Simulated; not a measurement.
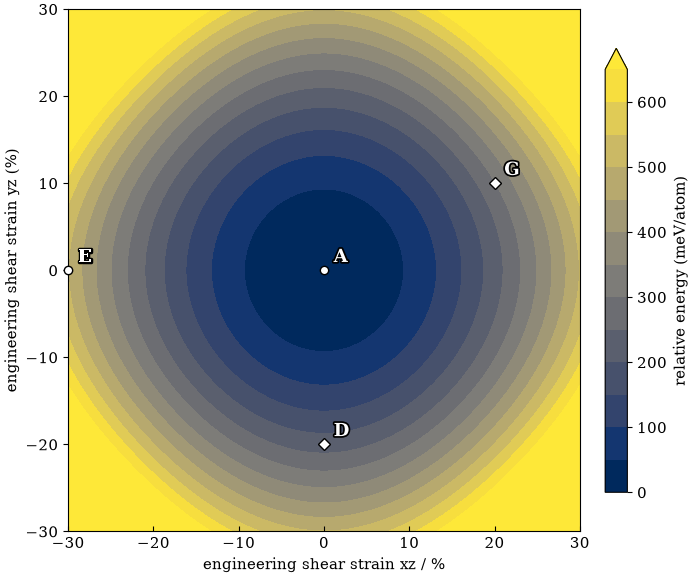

TiGa (P4/mmm, No. 123; 2 atoms in the cell). The energy is mapped over two homogeneous strains (x along [1 0 0], y along [0 1 0], z along [0 0 1] of the conventional cell). Coordinates scanned: (1) engineering shear strain xz; (2) engineering shear strain yz. Nothing is relaxed (symmetry fixes all fractional coordinates). The grid has 7 × 7 points; 10 points were computed and 39 follow by symmetry. Points are written as (first, second). All energies are given in meV/atom relative to the lowest grid point. The calculation used DFT LDA, scalar-relativistic, plane waves, PAW. Settings: cutoff 520 eV, k-mesh 16×16×12 in the order of the run's cell vectors, gaussian smearing 0.15 eV, no spin polarisation.

The picture shows filled contours, one colour for all values above the top of the scale, lettered points. Between grid points the surface is interpolated.

Question: Which space group has the cell at each letter?

Answer: A: P4/mmm; D: P2/m; E: P2/m; G: P-1.

Question: What kind of point is each of A, D, G: minimum, saddle, maximum or slope?

Answer: A: minimum; D: on a slope; G: on a slope. (In these two coordinates alone; a stationary point may lie a little off the grid point.)

Question: Rank the lettered points by energy, lowest first.

Answer: A (0 meV/atom), D (227 meV/atom), G (297 meV/atom), E (502 meV/atom).

Timing: the run behind this (2 atoms in its input) took 10 min of wall time on one thread of Arm Neoverse N1. Command: `dft run input.yaml --threads 1 --pin off --max-ram 2048MiB --backend cpu --events-out ev --progress --plain --runs-dir out`. The host was shared, so the time is rough. The program was a development build.
